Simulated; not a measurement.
Input file:

```
crystal:
  lattice:
    - [4.78, 0.0, 0.0]
    - [-2.39, 4.1396014301, 0.0]
    - [0.0, 0.0, 6.564]
  atoms:
    - { symbol: Ta, position: [0.0, 0.5, 0.1666666667] }
    - { symbol: Ta, position: [0.5, 0.5, 0.8333333333] }
    - { symbol: Ta, position: [0.5, 0.0, 0.5] }
    - { symbol: Si, position: [0.3333, 0.16665, 0.1666666667] }
    - { symbol: Si, position: [0.16665, 0.83335, 0.8333333333] }
    - { symbol: Si, position: [0.83335, 0.6667, 0.5] }
    - { symbol: Si, position: [0.6667, 0.83335, 0.1666666667] }
    - { symbol: Si, position: [0.83335, 0.16665, 0.8333333333] }
    - { symbol: Si, position: [0.16665, 0.3333, 0.5] }
hamiltonian:
  xc: pbe
  pseudopotentials: { kind: paw }
kpoints:
  mp_grid: { grid: [7, 7, 4] }
  band_path:
    path:
      - [[0.0, 0.0, 0.0], [0.5, 0.0, 0.0], [0.3333333333, 0.3333333333, 0.0], [0.0, 0.0, 0.0], [0.0, 0.0, 0.5], [0.5, 0.0, 0.5], [0.3333333333, 0.3333333333, 0.5], [0.0, 0.0, 0.5]]
      - [[0.5, 0.0, 0.5], [0.5, 0.0, 0.0]]
      - [[0.3333333333, 0.3333333333, 0.0], [0.3333333333, 0.3333333333, 0.5]]
    npoints: 10
scf:
  occupations: { method: fermi_dirac, width: 0.05 }
  n_extra_bands: 22
output:
  forces: true
  stress: true
  eigenvalues: true
  fatbands: true
  write_density: true
  write_potential: true
  elf: true
  volumetric_format: npy
```

Run with:

```sh
dft run input.yaml --threads 4 --pin off --max-ram 11264MiB --backend cpu --events-out ev --progress --plain --runs-dir out
```

Below, planes, directions and counts refer to the conventional cell (a = 4.78 Å, b = 4.78 Å, c = 6.56 Å, α = 90.00°, β = 90.00°, γ = 120.00°).

Space group P6₂22; not relaxed (largest force 0.8 eV/Å); computed pressure about 4 GPa in this cell.

All numbers below come from Kohn-Sham DFT of a periodic cell, PBE, built-in PAW.

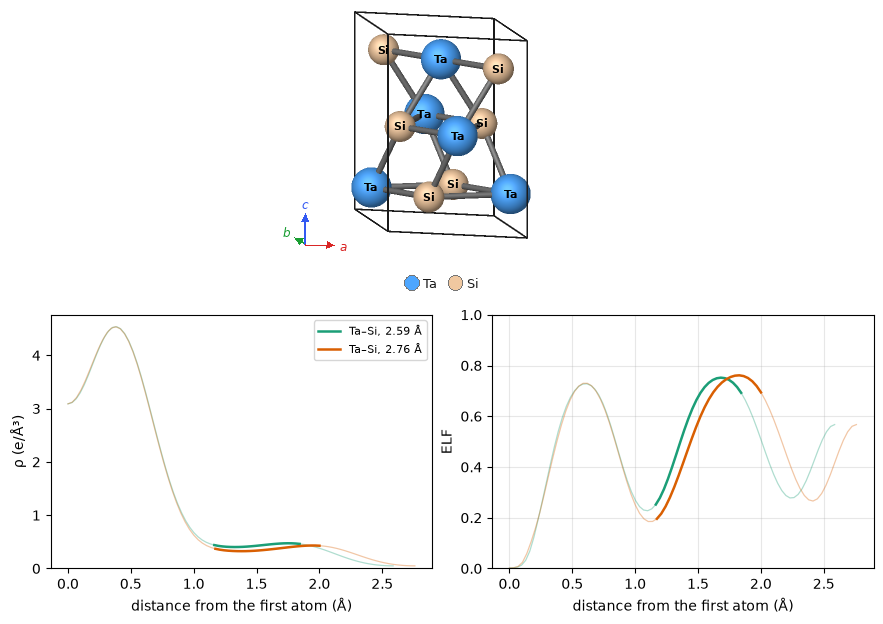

TaSi2. Valence electron density and electron localisation function along straight lines between neighbouring atoms. Thin, pale parts lie inside the atomic spheres. The structure is drawn too.

The density is the valence pseudo-density of a PAW calculation; it isn't the true density close to the nuclei.

> Compare the contacts.

Ta–Si (2.59 Å): ρ is about 0.4 e/Å³ halfway; the ELF peaks at about 0.75 in the valence shell of Si, 0.9 Å from its nucleus, and is about 0.40 at the midpoint.
Ta–Si (2.76 Å): the density is about 0.32 e/Å³ at the midpoint; the ELF peaks at about 0.75 in the valence shell of Si, 0.9 Å from its nucleus, and is about 0.40 at the midpoint.

Time and hardware: the PBE band structure behind this (9 atoms in its input) took 23 s (wall time) on 4 threads of Arm Neoverse V1, with a peak memory of 0.7 GiB. The host was shared, and the program was a development build.
